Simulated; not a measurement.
**CsNbN2: geometry relaxation (part 1 of 2)**

System: CsNbN2 (8 atoms in the cell).
Method: DFT PBEsol, scalar-relativistic, plane waves, PAW, no spin polarisation.

The structure derives from a Materials Project entry. Figures and captions count atoms from 1; the log counts them from 0 in places.

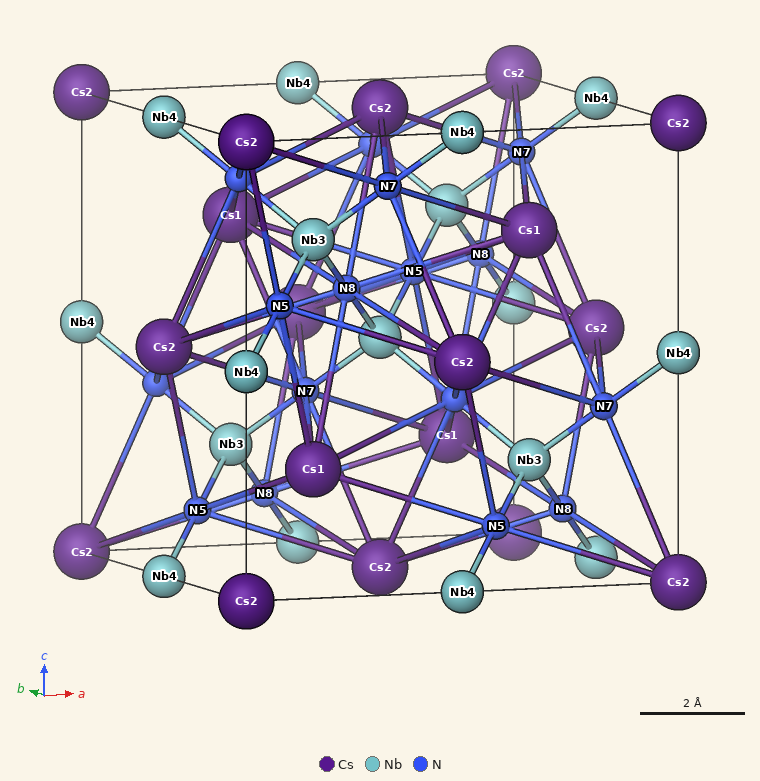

Figure 1. The input geometry (ball-and-stick view of the cell 4 times as large as that of the calculation, set on its symmetry axes, seen slightly off an axis; atoms are numbered from 1 in the order of the input).

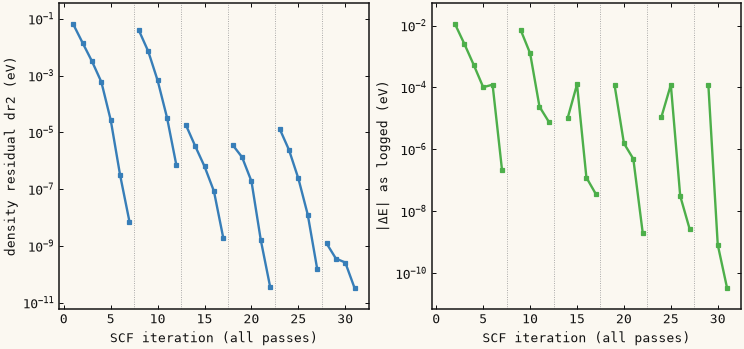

Figure 2. Convergence of the self-consistent field: density residual dr2 and size of the energy change against the SCF iteration. The dotted lines part the SCF passes of the relaxation: geometry steps, rejected trials and re-solves on a re-selected basis. The 6 passes take 4 to 7 iterations each, 31 in all.

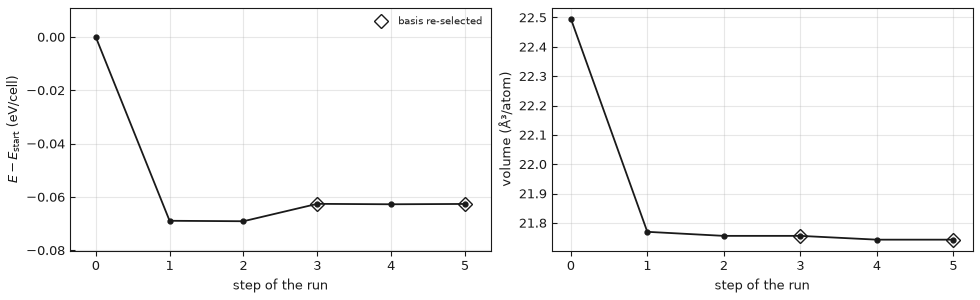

Figure 3. Progress of the relaxation, step by step (the first geometry is step 0 here and step 1 in the log).

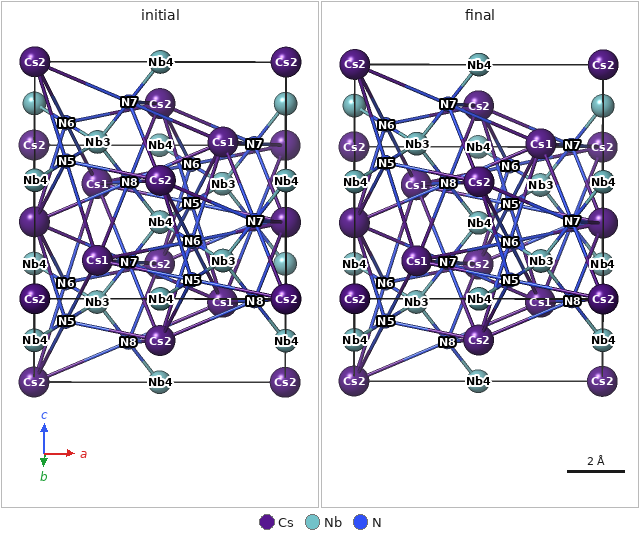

Figure 4. Before (left) and after (right) the relaxation, at one scale (ball-and-stick view of the cell 4 times as large as that of the calculation, set on its symmetry axes, seen at an oblique angle). The atoms keep their places relative to the cell (all moves are under 0.005 Å). The volume changes by −3.3 %, with a = b = c 8.962 → 8.861 Å (−1.1 %). Distances before and after: Cs1–N5 3.716 → 3.674 Å, Nb3–N5 1.940 → 1.918 Å. The space group stays Fd-3m (No. 227). Over 3 geometry steps the energy falls by 62.7 meV per cell of the calculation. All forces vanish by symmetry, so only the cell relaxes. Pressure: −3.22 GPa at the start and 0.00 GPa at the end. 1 further SCF at an unchanged geometry re-selected the plane-wave basis for the new cell. The energy change given includes the shifts at the re-selections in mid-walk, which come without any move. A last SCF at the same geometry on a re-selected plane-wave basis shifts the energy by +0.1 meV per cell of the calculation. (Atoms are counted from 1 in the order of the input.)

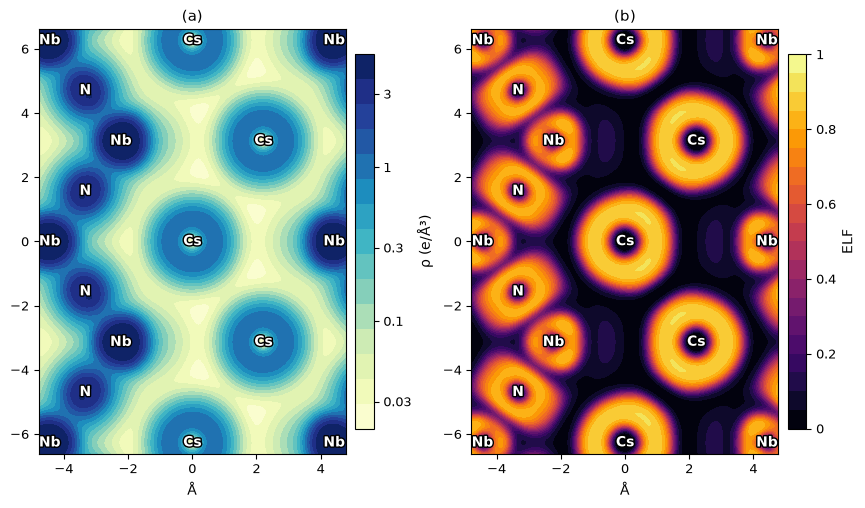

Figure 5. (a) valence electron density; (b) ELF on the (011) plane of the conventional cell. The plane passes through Cs, Nb and N nuclei. Nb–N (1.92 Å): ρ at the midpoint is about 1.1 e/Å³; the ELF peaks at about 0.80 in the valence shell of N, 0.6 Å from its nucleus, and drops to about 0.35 between the two atoms. Away from the nuclei the density in this plane falls to 0.02 e/Å³ at its lowest. The strong features right at Cs and Nb lie inside the PAW spheres (semicore, d or f shells) and say nothing about bonding. The fields are those of the smooth PAW valence density.

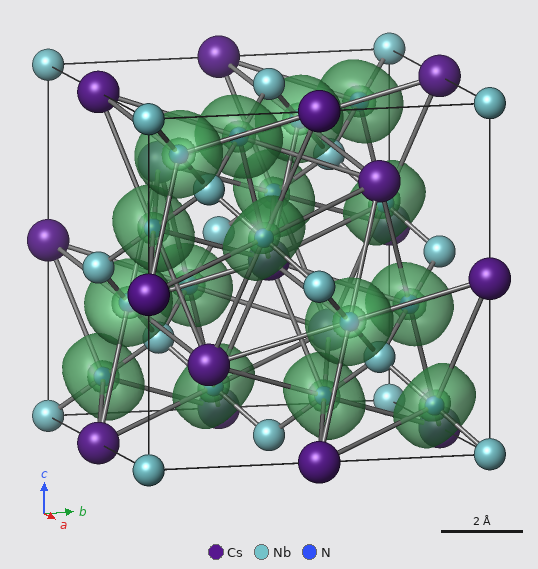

Figure 6. Isosurface of the electron localisation function at 0.65 (green), seen slightly off an axis. Only the valence region is drawn (cores and ρ < 0.01 e/Å³ removed). Sticks mark near contacts. The outline is the cell set on symmetry axes. Values along the shortest contacts: Nb–N (1.92 Å): the ELF peaks at about 0.80 in the valence shell of N, 0.6 Å from its nucleus, and drops to about 0.35 between the two atoms. Cs–N (3.67 Å): the ELF is about 0.05 at the midpoint, which marks a contact without a shared pair.

These pictures come from the run below.

**Input file**
```yaml
crystal:
  lattice:
    - [0.0, 4.4811592912, 4.4811592912]
    - [4.4811592912, 0.0, 4.4811592912]
    - [4.4811592912, 4.4811592912, 0.0]
  atoms:
    - { symbol: Cs, position: [0.25, 0.25, 0.25] }
    - { symbol: Cs, position: [0.0, 0.0, 0.0] }
    - { symbol: Nb, position: [0.75, 0.75, 0.75] }
    - { symbol: Nb, position: [0.5, 0.5, 0.5] }
    - { symbol: "N", position: [0.625, 0.625, 0.625] }
    - { symbol: "N", position: [0.125, 0.625, 0.625] }
    - { symbol: "N", position: [0.625, 0.125, 0.625] }
    - { symbol: "N", position: [0.625, 0.625, 0.125] }
basis:
  ecutwfc: 420
kpoints:
  mp_grid: { grid: [6, 6, 6] }
hamiltonian:
  xc: pbesol
scf:
  occupations: { method: gaussian, width: 0.02 }
output:
  forces: true
  stress: true
  eigenvalues: true
  write_density: true
  write_potential: true
  elf: true
  volumetric_format: npy
relax:
  adjacent_minimum: "off"
  f_tol: 0.005
  max_steps: 80
  cell: { stress_tol: 0.05 }
```

Launch command:
```bash
dft run input.yaml --threads 4 --pin off --max-ram 9216MiB --backend cpu --events-out ev --progress --plain --runs-dir out
```

**Output**
```
Engine: dft, x86_64-unknown-linux-gnu
Pseudopotentials: kind: paw
Pseudopotential: Cs, paw, valence charge 9, recommended cutoff 420 eV (normal), Cs.paw
Pseudopotential: Nb, paw, valence charge 13, recommended cutoff 420 eV (normal), Nb.paw
Pseudopotential: N, paw, valence charge 5, recommended cutoff 420 eV (normal), N.paw
Functional definition: PBEsol
  exchange = pbesol_x
  correlation = pbesol_c
Crystal: 8 atoms, lattice volume = 179.970 Å³
Basis set: ecut = 420 eV, 3527 PW (Γ), exchange–correlation on 90×90×90 points (8 copies of the dense FFT grid, shifted against one another)
Bands: 40, of which v1, the nominal top of the filled ones, is band 32 counted from 1 (31 counted from 0)
Symmetry: 48 space group operations
Space group: Fd-3m (ITA 227), of the structure as read, at distance tolerance 5.6e-5 Å
k-points: 16 of 216
Non-local potential: Cs, projectors of the file, l = 0: 3, l = 1: 2, l = 2: 2, l = 3: 2
Non-local potential: Nb, projectors of the file, l = 0: 3, l = 1: 2, l = 2: 2, l = 3: 1
Non-local potential: N, projectors of the file, l = 0: 2, l = 1: 2, l = 2: 1
PAW form: soft (Blöchl's): semilocal exchange-correlation on the pseudo side does not see the compensation charge
PAW frozen core: Cs, regenerated for the run's functional, and the local potential with it (the file was generated under x = pbe(κ = 0.804, μ = 0.2195149727645171), c = pbe(β = 0.06672455060314922))
PAW frozen core: Nb, regenerated for the run's functional, and the local potential with it (the file was generated under x = pbe(κ = 0.804, μ = 0.2195149727645171), c = pbe(β = 0.06672455060314922))
PAW frozen core: N, regenerated for the run's functional, and the local potential with it (the file was generated under x = pbe(κ = 0.804, μ = 0.2195149727645171), c = pbe(β = 0.06672455060314922))
PAW one-centre angular grid: Cs, 194 points (default); XC on 64 Gauss nodes
PAW one-centre angular grid: Nb, 590 points (default); XC on 64 Gauss nodes
PAW one-centre angular grid: N, 110 points (default); XC on 64 Gauss nodes
Initial density: superposition of atomic densities (neutral atoms: chi_scale 0, normalization atom), corrected by the library's trained network
Initial wavefunctions: pseudopotential atomic-orbital guess
Functional: x = pbesol(κ = 0.804, μ = 0.12345679012345678), c = pbesol(β = 0.046)
SCF iter   1: F=—  HF=-21683.220117 eV  |F-HF|=—  |Δ(HF+E_count)|=         —  Δρ=6.17e-3  dr2=6.49e-2  ethr=1.77e-3  ⟨swp⟩=9.3  Hψ=3171  notcnv=0  defer=1
preconditioner: auto → Resta (q_TF=auto, 2.296 Å⁻¹)  ε∞=4.8  [insulator: Δε(μ)=1.535 eV  Ē_g=9.405 eV  σ=0.020 eV  W_gap=1.00  n_scr=26 (ndim 8)  ℏωp=18.4 eV  f_vac=0.000  D(μ)=0.00/eV (n_scr^D=0)  ε∞_Penn≈4.8]
SCF iter   2: F=—  HF=-21683.208990 eV  |F-HF|=—  |Δ(HF+E_count)|=   1.11e-2  Δρ=2.36e-3  dr2=1.43e-2  ethr=1.01e-4  ⟨swp⟩=2.2  Hψ=1215  notcnv=0  defer=37
SCF iter   3: F=—  HF=-21683.206456 eV  |F-HF|=—  |Δ(HF+E_count)|=   2.53e-3  Δρ=1.23e-3  dr2=3.20e-3  ethr=2.23e-5  ⟨swp⟩=2.0  Hψ=963  notcnv=0  defer=37
SCF iter   4: F=—  HF=-21683.205927 eV  |F-HF|=—  |Δ(HF+E_count)|=   5.28e-4  Δρ=4.87e-4  dr2=5.99e-4  ethr=5.00e-6  ⟨swp⟩=2.4  Hψ=985  notcnv=0  defer=37
SCF iter   5: F=—  HF=-21683.205825 eV  |F-HF|=—  |Δ(HF+E_count)|=   1.02e-4  Δρ=9.54e-5  dr2=2.71e-5  ethr=9.35e-7  ⟨swp⟩=2.1  Hψ=876  notcnv=0  defer=37
SCF iter   6: F=—  HF=-21683.205948 eV  |F-HF|=—  |Δ(HF+E_count)|=   1.23e-4  Δρ=1.11e-5  dr2=3.12e-7  ethr=4.23e-8  ⟨swp⟩=2.1  Hψ=986  notcnv=0  defer=37
SCF iter   7: F=-21683.205948 eV  HF=-21683.205948 eV  |F-HF|=1.01e-8  |Δ(HF+E_count)|=   2.24e-7  Δρ=1.82e-6  dr2=7.13e-9  ethr=1.56e-10  ⟨swp⟩=14.9  Hψ=4504  notcnv=0
SCF 1 converged in 7 iterations: F = -21683.205948 eV  dr2 = 7.13e-9
  greatest PAW one-centre occupation: 0.998 electrons in one spin orbital (limit 2), on the Nb atom at site 3 (counted from 0), in its partial waves of l = 0
relax step   1: F+E_penalty+E_count = -21683.20594800 eV  Δ(F+E_penalty+E_count) = +0.000e0 eV  max|allowed force component| = 3.123e-17 eV/Å  Δτ_max = 0.0000 Å  P = -3.219 GPa  Ω = 179.970 Å³  (7 SCF iters, dr2 threshold 1.00e-7 eV, accepted)
Crystal: 8 atoms, lattice volume = 174.157 Å³
Basis set: ecut = 420 eV, 3479 PW (Γ), exchange–correlation on 90×90×90 points (8 copies of the dense FFT grid, shifted against one another)
Initial density: handed on by an earlier stage of this run
Initial wavefunctions: those handed on with the density
iter 1 solved again at ethr=6.00e-5 eV; its pass at ethr=3.10e-3 eV (dr2=3.84e-2 eV) is discarded
SCF iter   1: F=—  HF=-21683.283245 eV  |F-HF|=—  |Δ(HF+E_count)|=         —  Δρ=4.73e-3  dr2=3.92e-2  ethr=6.00e-5  ⟨swp⟩=2.9  Hψ=3133  notcnv=0
preconditioner: auto → Resta (q_TF=auto, 2.309 Å⁻¹)  ε∞=4.8  [insulator: Δε(μ)=1.741 eV  Ē_g=9.584 eV  σ=0.020 eV  W_gap=1.00  n_scr=26 (ndim 8)  ℏωp=18.7 eV  f_vac=0.000  D(μ)=0.00/eV (n_scr^D=0)  ε∞_Penn≈4.8]
SCF iter   2: F=—  HF=-21683.276113 eV  |F-HF|=—  |Δ(HF+E_count)|=   7.13e-3  Δρ=2.03e-3  dr2=7.14e-3  ethr=6.00e-5  ⟨swp⟩=2.2  Hψ=1122  notcnv=0
SCF iter   3: F=—  HF=-21683.274840 eV  |F-HF|=—  |Δ(HF+E_count)|=   1.27e-3  Δρ=7.54e-4  dr2=6.75e-4  ethr=1.12e-5  ⟨swp⟩=2.1  Hψ=951  notcnv=0
SCF iter   4: F=—  HF=-21683.274864 eV  |F-HF|=—  |Δ(HF+E_count)|=   2.39e-5  Δρ=1.78e-4  dr2=3.32e-5  ethr=1.05e-6  ⟨swp⟩=2.0  Hψ=1019  notcnv=0
SCF iter   5: F=-21683.274872 eV  HF=-21683.274872 eV  |F-HF|=4.13e-7  |Δ(HF+E_count)|=   7.74e-6  Δρ=2.23e-5  dr2=6.91e-7  ethr=1.25e-9  ⟨swp⟩=11.1  Hψ=5336  notcnv=0
SCF 2 converged in 5 iterations: F = -21683.274872 eV  dr2 = 6.91e-7
relax step   2: F+E_penalty+E_count = -21683.27487206 eV  Δ(F+E_penalty+E_count) = -6.892e-2 eV  max|allowed force component| = 6.867e-17 eV/Å  Δτ_max = 0.0000 Å  P = -0.062 GPa  Ω = 174.157 Å³  energy of the carried Pulay correction = +7.872e-3 eV  (5 SCF iters, dr2 threshold 8.00e-7 eV, accepted)
Crystal: 8 atoms, lattice volume = 174.046 Å³
iter 1 solved again at ethr=3.31e-8 eV; its pass at ethr=3.10e-3 eV (dr2=2.12e-5 eV) is discarded
SCF iter   1: F=—  HF=-21683.274928 eV  |F-HF|=—  |Δ(HF+E_count)|=         —  Δρ=9.96e-5  dr2=1.86e-5  ethr=3.31e-8  ⟨swp⟩=2.9  Hψ=2965  notcnv=0
preconditioner: auto → Resta (q_TF=auto, 2.309 Å⁻¹)  ε∞=4.8  [insulator: Δε(μ)=1.687 eV  Ē_g=9.563 eV  σ=0.020 eV  W_gap=1.00  n_scr=26 (ndim 8)  ℏωp=18.7 eV  f_vac=0.000  D(μ)=0.00/eV (n_scr^D=0)  ε∞_Penn≈4.8]
SCF iter   2: F=—  HF=-21683.274918 eV  |F-HF|=—  |Δ(HF+E_count)|=   1.02e-5  Δρ=4.65e-5  dr2=3.32e-6  ethr=2.90e-8  ⟨swp⟩=2.0  Hψ=992  notcnv=0
SCF iter   3: F=—  HF=-21683.275044 eV  |F-HF|=—  |Δ(HF+E_count)|=   1.26e-4  Δρ=2.05e-5  dr2=6.31e-7  ethr=5.19e-9  ⟨swp⟩=2.0  Hψ=798  notcnv=0
SCF iter   4: F=—  HF=-21683.275044 eV  |F-HF|=—  |Δ(HF+E_count)|=   1.23e-7  Δρ=7.07e-6  dr2=8.51e-8  ethr=9.87e-10  ⟨swp⟩=2.2  Hψ=995  notcnv=0
SCF iter   5: F=-21683.275044 eV  HF=-21683.275044 eV  |F-HF|=1.22e-9  |Δ(HF+E_count)|=   3.64e-8  Δρ=9.80e-7  dr2=1.89e-9  ethr=1.50e-11  ⟨swp⟩=6.1  Hψ=3868  notcnv=0
SCF 3 converged in 5 iterations: F = -21683.275044 eV  dr2 = 1.89e-9
relax step   3: F+E_penalty+E_count = -21683.27504415 eV  Δ(F+E_penalty+E_count) = -1.721e-4 eV  max|allowed force component| = 8.081e-17 eV/Å  Δτ_max = 0.0000 Å  P = +0.004 GPa  Ω = 174.046 Å³  energy of the carried Pulay correction = +8.024e-3 eV  (5 SCF iters, dr2 threshold 9.61e-9 eV, accepted)
Initial wavefunctions: pseudopotential atomic-orbital guess (no wavefunctions were taken with the density)
iter 1 solved again at ethr=1.28e-7 eV; its pass at ethr=3.10e-3 eV (dr2=8.19e-5 eV) is discarded
```

The PBEsol cell relaxation behind this (8 atoms in its input) needed 8.8 s (wall time) on 4 threads of Intel Xeon Platinum 8488C (Sapphire Rapids), with a peak memory of 0.68 GiB. The host was shared, and the program was a development build.
